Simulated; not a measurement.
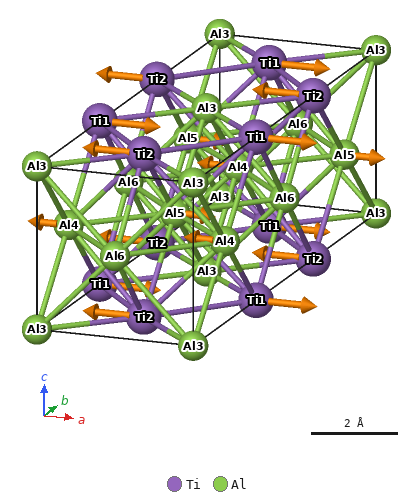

The lowest optical mode of crystalline TiAl$_{2}$, space group Cmmm (No. 65), at the zone centre. The orange arrows give the relative displacements of the atoms. Style: ball-and-stick. Shown: the conventional cell (2 times the calculation's cell), slightly off an axis. Lengths and directions refer to the drawn axes.

Theory: DFT PBEsol, scalar-relativistic, plane waves, PAW. Settings: plane-wave cutoff 420 eV; k-point mesh 10 × 10 × 10; occupations fermi dirac; smearing width 0.15 eV; no spin polarisation.

The frequencies depend somewhat on the k-mesh and the smearing.

Is this crystal at a minimum with respect to the drawn distortion?

Yes: this softest mode has a real frequency, and so have all others here. That speaks for this wave vector alone: the rest of the zone isn't judged here. This is the B₁g mode at 220 cm⁻¹, the lowest optical level, Raman-active by symmetry. The Al (2a) and Al (2c) atoms stay at rest; all motion is along a; atoms of one kind move against one another, with no net shift of any sublattice; the kinetic energy is shared as Ti 82 %, Al 18 %.

Cost: a run of the PBEsol phonon calculation behind this needed 5.6 min of wall time on 2 threads of Intel Xeon Platinum 8259CL (Skylake/Cascade Lake), with a peak memory of 1.9 GiB. Command: `dft run input.yaml --threads 2 --pin off --max-ram 7168MiB --backend cpu --events-out ev --progress --plain --runs-dir out`. The host was shared with other jobs. The program was a development build.
